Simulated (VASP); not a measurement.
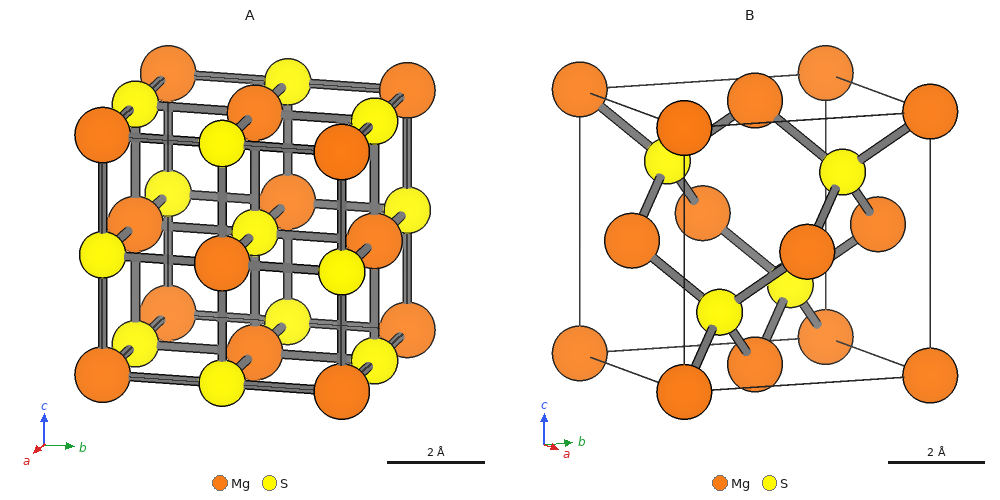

Two structures of MgS, each relaxed (cell and atoms) at zero pressure; conventional cells in solid outline, small ones repeated, each panel with its own scale. Alike in all runs: VASP 6.6.1; functional LDA; VASP's PAW LDA potentials, release 64 (S, Mg); cutoff 600 eV; occupations gaussian, width 0.02 eV; no spin polarisation; no spin-orbit coupling.

> Name the structure in each panel.

A: rock salt (NaCl type), Fm-3m; B: zinc blende type, F-43m.

> Which of these is lowest in energy, and how far above it do the others lie?

A, then B (+99 meV/atom), static energies at zero smearing.

> Collect the results in a table.

| panel | space group | E − E(lowest) (meV/atom) | volume (Å³/atom) | gap (eV) |
| --- | --- | --- | --- | --- |
| A | Fm-3m | 0 | 16.8 | 2.66 |
| B | F-43m | 99 | 21.8 | 3.40 |

The starts are database entries or structure types tried for this composition, and the most stable form need not be among them. Gaps are the least found among the computed k-points, which can miss the band edges.

Caveat: semilocal functionals give gaps below the measured ones.

Cost: of two timed runs behind this (LDA cell relaxation; inputs of 2 atoms), the shorter took 17 s of wall time and the longer 23 s, on one MPI rank of Intel Xeon Platinum 8259CL (Skylake/Cascade Lake). Launch command: `mpirun -np 1 vasp_std > vasp.out`. The hosts were shared, so the times are rough.
